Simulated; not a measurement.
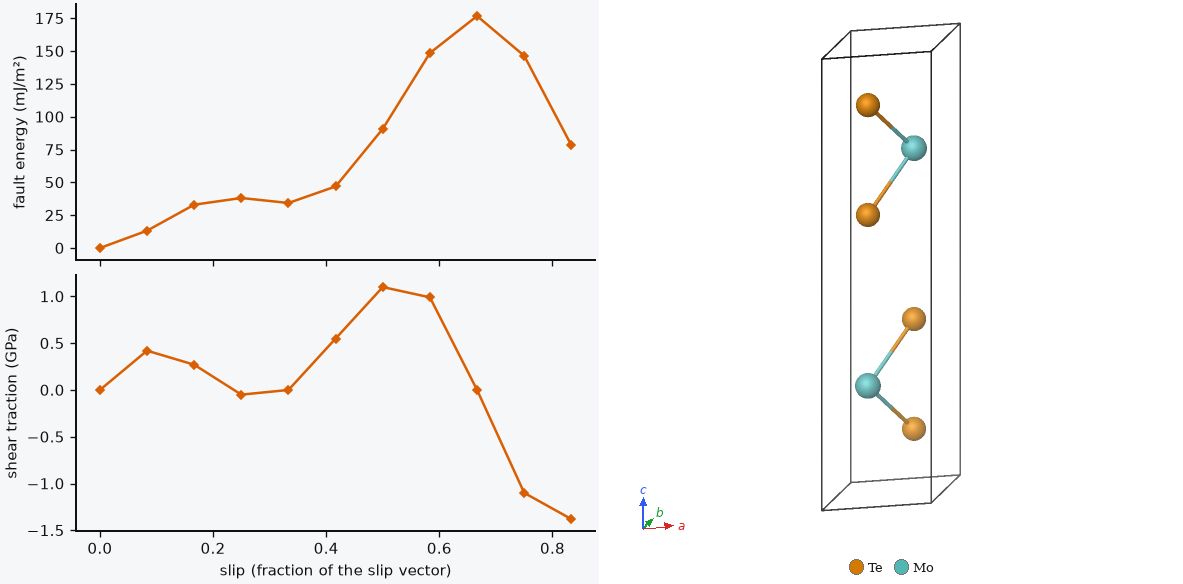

The figure shows the fault energy and shear traction against slip for Te₂Mo, space group P6_3/mmc (No. 194). The cell is drawn beside the plot.

Structure:
```xyz
6
Lattice="-3.5635 0.0000 0.0000 -1.7818 -3.0861 0.0000 0.0000 0.0000 14.7262" Properties=species:S:1:pos:R:3 pbc="T T T"
Te   -1.7818   -1.0287    9.2552
Te   -3.5635   -2.0574    1.8921
Te   -1.7818   -1.0287   12.8341
Te   -3.5635   -2.0574    5.4710
Mo   -1.7818   -1.0287    3.6816
Mo   -3.5635   -2.0574   11.0447
```

Computed with an electronic-structure code: rigid slide of a crystal across a plane by tilting cell vector c, one fault a cell, unrelaxed, by plane-wave density functional theory with PAW datasets, free energies less that of the undisturbed cell; scalar-relativistic. Level: r2SCAN, no spin polarisation.

| setting | value |
| --- | --- |
| wave cutoff | 500 eV |
| k mesh | 9×9×2 |
| occupations | Gaussian |
| smearing width | 0.05 eV |
| k shift | (0, 0, 0) (mesh steps) |
| start | relaxed |
| height of the cut | 0 (fraction of cell vector c) |
| slip vector | (1, 1) (multiples of cell vectors a and b) |

**How high is the barrier to slip, and is there a metastable fault?**

The highest fault energy among the points, a lower bound to the barrier to rigid slip along this vector, is 177 mJ/m² at slip 0.667; a local minimum of 34.3 mJ/m² at slip 0.333 lies on this line, which needn't make it a metastable fault.

**How does the shear traction vary with slip?**

It goes from 0.00 GPa at slip 0.0000 to −1.38 GPa at 0.8333, not monotonically, with a high of 1.10 GPa at 0.5000.

Keep in mind: odd k mesh can miss points on the zone edge.

The computed values:

| slip (fraction of the slip vector) | fault energy (mJ/m²) | shear traction (GPa) |
| --- | --- | --- |
| 0.0000 | 0.0 | 0.00 |
| 0.0833 | 13.2 | 0.42 |
| 0.1667 | 33.0 | 0.27 |
| 0.2500 | 38.1 | −0.05 |
| 0.3333 | 34.3 | 0.00 |
| 0.4167 | 46.9 | 0.55 |
| 0.5000 | 90.8 | 1.10 |
| 0.5833 | 148.5 | 0.99 |
| 0.6667 | 176.7 | 0.00 |
| 0.7500 | 146.4 | −1.10 |
| 0.8333 | 78.3 | −1.38 |

Cost: 11 of the runs behind this (r2SCAN single point; inputs of 6 atoms) took 31 to 67 s of wall time each (median 52 s), on 2 threads of Intel Xeon at 2.5 GHz (Skylake/Cascade Lake). Launch command: `dft run input.yaml --threads 2 --pin off --max-ram 5120MiB --backend cpu --events-out ev --progress --plain --runs-dir out`. The hosts were shared, so the times are rough. The program was a development build.
